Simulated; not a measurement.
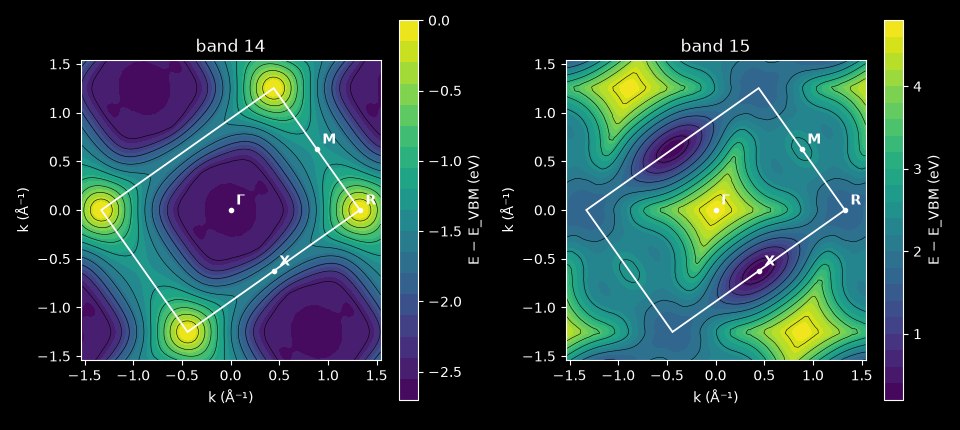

Two bands of RbAu in space group Pm-3m over the plane through Γ, R and M: the highest mostly filled and the lowest mostly empty one.

Computed with an electronic-structure code, DFT PBE, scalar-relativistic, plane waves, PAW; levels and slopes on a dense k mesh at the converged density. No spin polarisation. The levels come from a k mesh of 28×28×28 points. The geometry was not relaxed.

> Give both levels and their distance at the named points.

```csv
point,lower band (eV),upper band (eV),distance (eV)
Γ,−2.56,4.67,7.23
R,0.00,1.63,1.63
M,−1.33,2.58,3.91
X,−1.58,0.23,1.81
```

> Where are the band edges of the whole zone?

The valence band has one maximum at R, mass 0.17 mₑ in all directions; the conduction band has three equivalent minima at X, principal masses 0.12, 0.50 and 0.50 mₑ. The gap is indirect, 0.23 eV at this level of theory, which underestimates gaps and can reorder valleys that lie close.

Spin-orbit coupling, left out here, can change the gap, its kind, the place of the band edges and the masses, since the compound holds Rb and Au.

Timing: the run behind this (2 atoms in its input) took 34 s of wall time on one thread of Intel Xeon Platinum 8259CL (Skylake/Cascade Lake), with a peak memory of 0.74 GiB. The host was shared, so the time is rough. The program was a development build.
